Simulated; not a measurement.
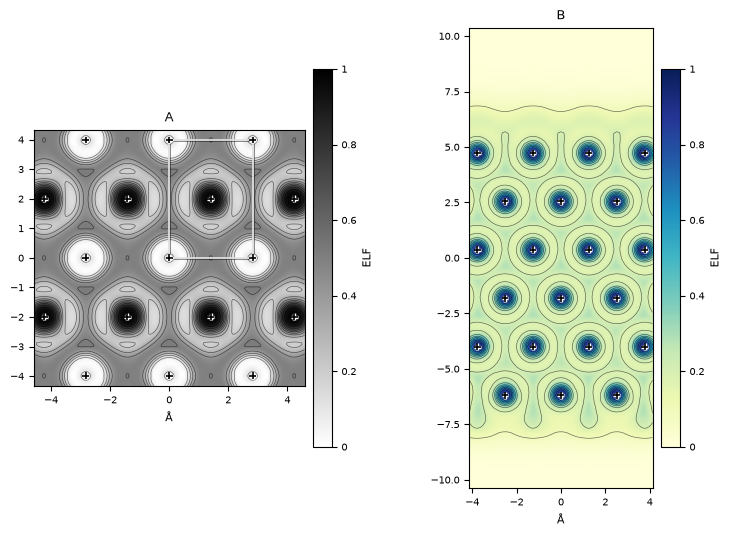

The ELF of 2 systems, each on a plane through atoms (crosses mark nuclei in the plane).

All numbers below come from DFT PBEsol, scalar-relativistic, plane waves, PAW.

System 1: Cu (slab), the (010) plane of the calculation cell, a cut from vacuum to vacuum. Not relaxed (largest force 0.7 eV/Å); computed without spin polarisation.

```
Cu
1.0
     2.52059    0.00000    0.00000
     0.00000    4.11652    0.00000
     0.00000    0.00000   27.36974
Cu
12
Cartesian
  0.0000 1.0291 7.5001
  0.0000 3.0874 8.9554
  1.2603 1.0291 9.6829
  1.2603 3.0874 11.1381
  0.0000 1.0291 11.8659
  0.0000 3.0874 13.3211
  1.2603 1.0291 14.0486
  1.2603 3.0874 15.5039
  0.0000 1.0291 16.2316
  0.0000 3.0874 17.6869
  1.2603 1.0291 18.4144
  1.2603 3.0874 19.8696
```

System 2: AlCo, the (011) plane of the conventional cell. Space group Pm-3m; a cell that goes back to a database of computed crystals (as listed there, or changed since), not necessarily the ambient phase; computed without spin polarisation.

```xyz
2
Lattice="2.8226 0.0000 0.0000 0.0000 2.8226 0.0000 0.0000 0.0000 2.8226" Properties=species:S:1:pos:R:3 pbc="T T T"
Al    0.0000    0.0000    0.0000
Co    1.4113    1.4113    1.4113
```

> Match each panel to its system.

Panel A is system 2, AlCo: the plane holds Al and Co. Al–Co (2.44 Å): the ELF is about 0.40 at the midpoint. Panel B is system 1, Cu: the plane holds Cu. Cu–Cu (2.52 Å): the ELF is about 0.25 at the midpoint (no shared electron pair shows on this line).

Wall times: PBEsol cell relaxation (2 atoms), 3 s on 4 threads of Arm Neoverse V1; PBEsol single point (12 atoms), 3.8 min on 2 threads of Intel Xeon at 2.5 GHz (Skylake/Cascade Lake). Launch command of the longer: `dft run input.yaml --threads 2 --pin off --max-ram 5120MiB --backend cpu --events-out ev --progress --plain --runs-dir out`. The times give a sense of scale, and aren't a controlled comparison. The hosts were shared, so the times are rough. The program was a development build.
